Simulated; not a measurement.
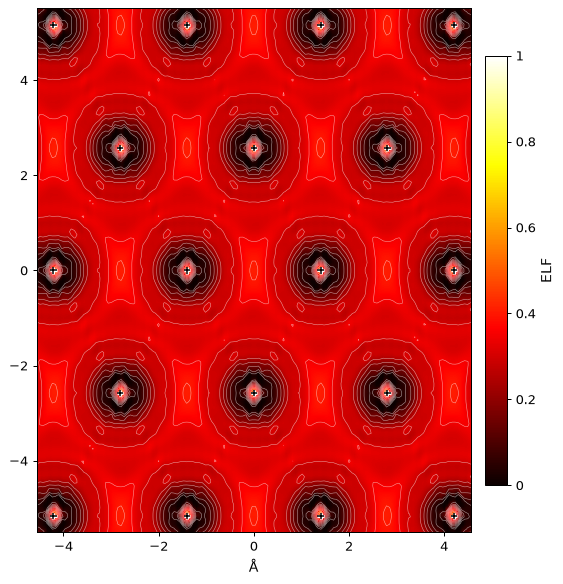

The ELF on a plane through atoms (crosses mark nuclei in the plane).

The calculation used an electronic-structure code, DFT, PBE, PAW with the program's default frozen-core files, scalar-relativistic.

Candidates:
A. TiC, a = 3.09 Å, b = 3.09 Å, c = 7.35 Å, α = 90.00°, β = 90.00°, γ = 120.00°. Space group R-3m; changed on purpose from its base cell (equal xy, yz and zx shear strains of -2 %, PAW files); computed without spin polarisation.
B. CdTe, a = 4.60 Å, b = 4.60 Å, c = 7.55 Å, α = 90.00°, β = 90.00°, γ = 120.00°. Space group P6₃mc; a cell that goes back to a database of computed crystals (as listed there, or changed since), not necessarily the ambient phase.
C. Ga, a = 2.81 Å, b = 2.81 Å, c = 4.32 Å, α = 90.00°, β = 90.00°, γ = 90.00°. Space group I4/mmm; changed on purpose from its base cell (zz strain of -3 %, PAW files); computed pressure about 7 GPa in this cell; computed without spin polarisation.

Which system is this?

Answer. Candidate C: Ga on the (011) plane of the conventional cell, which holds Ga. Ga–Ga (2.81 Å): the ELF is about 0.40 at the midpoint. Ga–Ga (2.94 Å): the ELF is about 0.30 at the midpoint (no shared electron pair shows on this line).

Cost: 3 timed runs behind this took 8.3 to 26 s of wall time each, on one thread of Arm Neoverse V1 or Arm Neoverse V2. Launch command of the longest: `dft run input.yaml --threads 1 --pin off --max-ram 4096MiB --backend cpu --events-out ev --progress --plain --runs-dir out`. The hosts were shared, and the program was a development build.
